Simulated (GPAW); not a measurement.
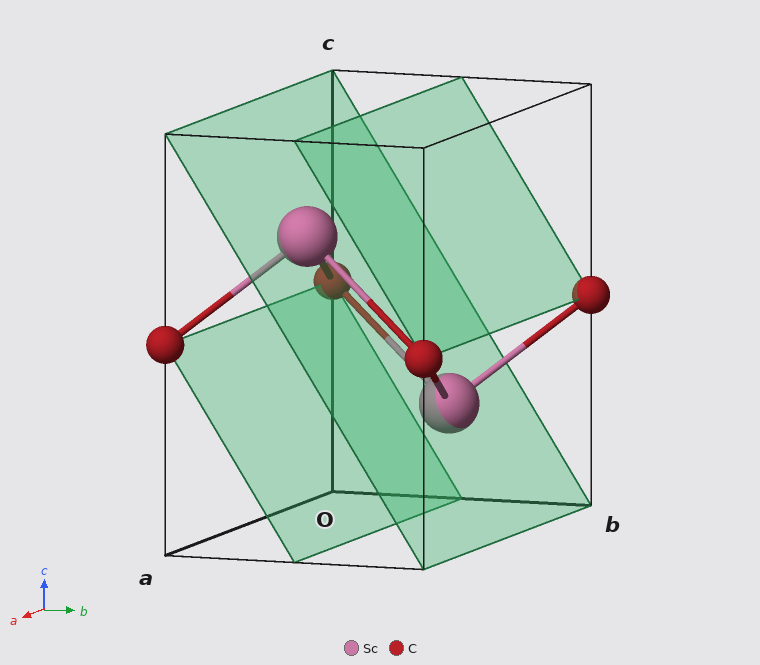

For Sc₂C, a cell listed in the Materials Project, as set up for an electronic-structure calculation: every member of one family of equally spaced planes, hx + ky + lz = a whole number, that cuts the unit cell is shaded (one member passes through the origin O, touching the cell only at an edge or corner). The drawing is computed from the coordinates (standard cell, symmetry found to 0.002 Å).

a = 3.333 Å, b = 3.333 Å, c = 5.650 Å, α = 90.00°, β = 90.00°, γ = 120.00°.

Q: What are the Miller indices?

A: (0 2 2), in four indices (0 2 −2 2); the opposite sign names the same planes. The member next to the origin meets the axes a never, b at 1/2, c at 1/2.

Q: What is the spacing?

A: d = 1.285 Å.

Q: Which atoms of the cell lie in these planes (within 0.03 Å)?

A: The C atom.

Run time: a run of the PBE single point behind this (3 atoms in its input) needed 85 s on one thread of Arm Neoverse V1. The host was shared, so the time is rough.
